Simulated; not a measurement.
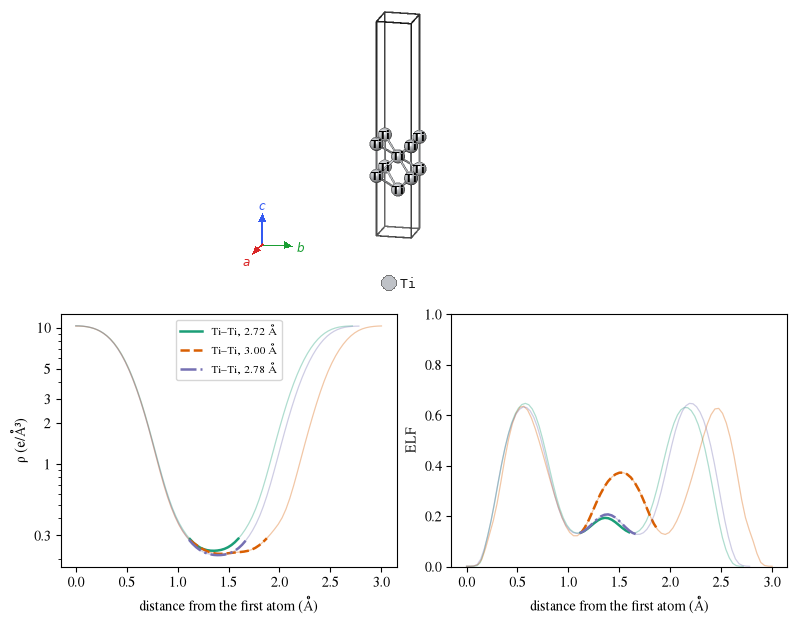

The picture shows: Ti (slab). Valence pseudo-density and ELF along straight lines between neighbouring atoms. Thin, pale parts lie inside the atomic spheres. The structure is drawn too.

Not relaxed (largest force component 0.6 eV/Å); computed without spin polarisation.

Method: DFT PBEsol, scalar-relativistic, plane waves, PAW.

In a PAW calculation such maps are meaningful between the atoms, not at the nuclei.

### Compare the contacts.

Ti–Ti (2.72 Å): the density is about 0.23 e/Å³ at the midpoint; the ELF is about 0.20 at the midpoint (no shared electron pair shows on this line).
Ti–Ti (3.00 Å): the density is about 0.22 e/Å³ at the midpoint; the ELF is about 0.35 at the midpoint.
Ti–Ti (2.78 Å): ρ at the midpoint is about 0.22 e/Å³; the ELF is about 0.20 at the midpoint; no shared electron pair shows on this line.

Run time: a run of the PBEsol single point behind this (4 atoms in its input) needed 3.1 s on one thread of AMD EPYC 9R45 (Zen 5), with a peak memory of 0.46 GiB. The host was shared, so the time is rough. The program was a development build.
